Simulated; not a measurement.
```
CELL_PARAMETERS angstrom
2.96655 0.00000 0.00000
-1.48328 2.56911 0.00000
0.00000 0.00000 4.77852
ATOMIC_POSITIONS crystal
Mn 0.00000 0.00000 0.50000
O 0.66667 0.33333 0.29371
O 0.33333 0.66667 0.70629
```

Space group P-3m1; a cell that goes back to a database of computed crystals (as listed there, or changed since), not necessarily the ambient phase; not relaxed (largest force 1.9 eV/Å); computed pressure about −25 GPa in this cell; spin-polarised.

Theory: DFT, LDA, PAW with the program's default frozen-core files, scalar-relativistic.

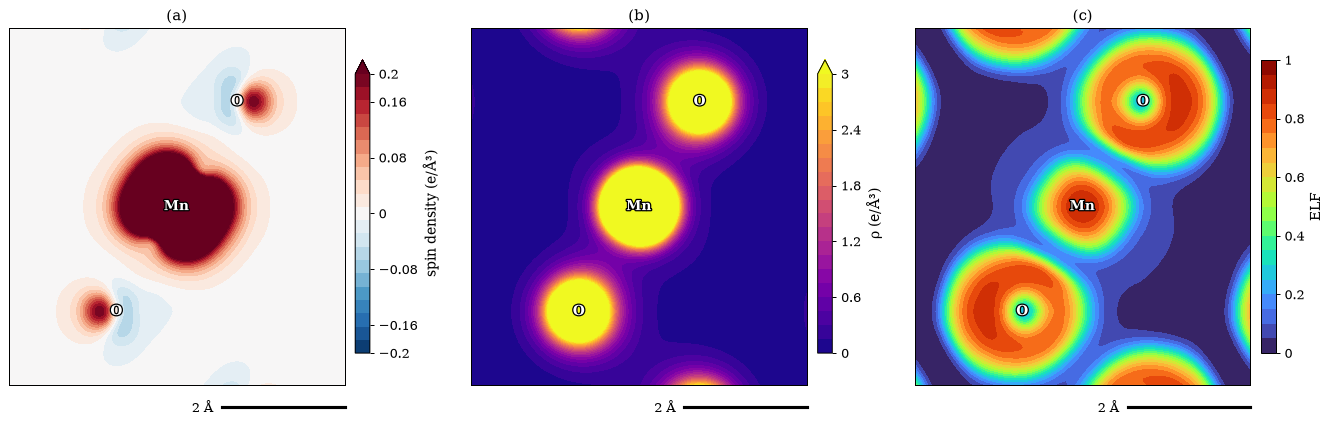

MnO2. (a) spin density (up minus down); (b) valence electron density; (c) ELF on the (110) plane of the conventional cell.

The density is the valence pseudo-density of a PAW calculation; it isn't the true density close to the nuclei.

### Read the bonding off the picture.

The plane passes through Mn and O nuclei.
Mn–O (1.98 Å): ρ is about 0.68 e/Å³ halfway; the ELF peaks at about 0.85 in the valence shell of O, 0.6 Å from its nucleus, and is about 0.25 at the midpoint (no localised pair shows between them).
Between the atoms the lowest density in this plane is 0.008 e/Å³.
The features right at Mn lie inside the PAW spheres, where the map follows smoothed inner orbitals and isn't to be read closely.
The largest spin moments sit on Mn: +2.6 μB in one cell of 3 atoms: parallel main moments, as they must be, since the calculation's own cell holds one magnetic site. The cell of the calculation (3 atoms) carries 3.0 μB of net spin moment.

The run behind this (3 atoms in its input) needed 2.9 s of wall time on 2 threads of Intel Xeon 6975P-C (Granite Rapids), with a peak memory of 0.43 GiB. The command was `dft run input.yaml --threads 2 --pin off --max-ram 6144MiB --backend cpu --events-out ev --progress --plain --runs-dir out`. The host was shared with other jobs. The program was a development build.
